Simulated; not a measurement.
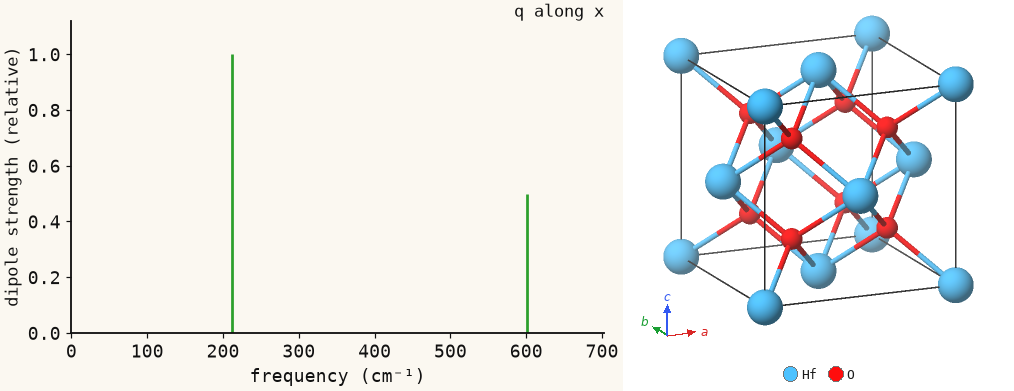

Plotted: polar optical modes, transverse and longitudinal, approaching the zone centre along x for HfO₂, space group Fm-3m (No. 225). The spectrum is scaled to its strongest line. The conventional cell is drawn beside the plot.

The given structure:
```
CELL_PARAMETERS angstrom
0.00000 2.55228 2.55228
2.55228 0.00000 2.55228
2.55228 2.55228 0.00000
ATOMIC_POSITIONS crystal
Hf 0.00000 0.00000 0.00000
O 0.25000 0.25000 0.25000
O 0.75000 0.75000 0.75000
```

Calculation: optical phonons of an insulator on the approach to the zone centre along x, y and z with the field of polar modes, imaginary frequencies are negative; plane waves with PAW datasets. Level: PBE, no spin polarisation.

wave cutoff 420 eV; k mesh 8×8×8; occupations fixed; pressure −1 GPa.

> Which of the stronger lines are transverse and which longitudinal?

The transverse (TO, twofold) lines lie at 211.8 and the longitudinal (LO) ones at 600.4 cm⁻¹, the same along x, y and z by the cubic symmetry.

The PBE phonon run behind this took 23 s of wall time on one thread of Intel Xeon 6975P-C (Granite Rapids), with a peak memory of 0.65 GiB. The host was shared, so the time is rough. The program was a development build.
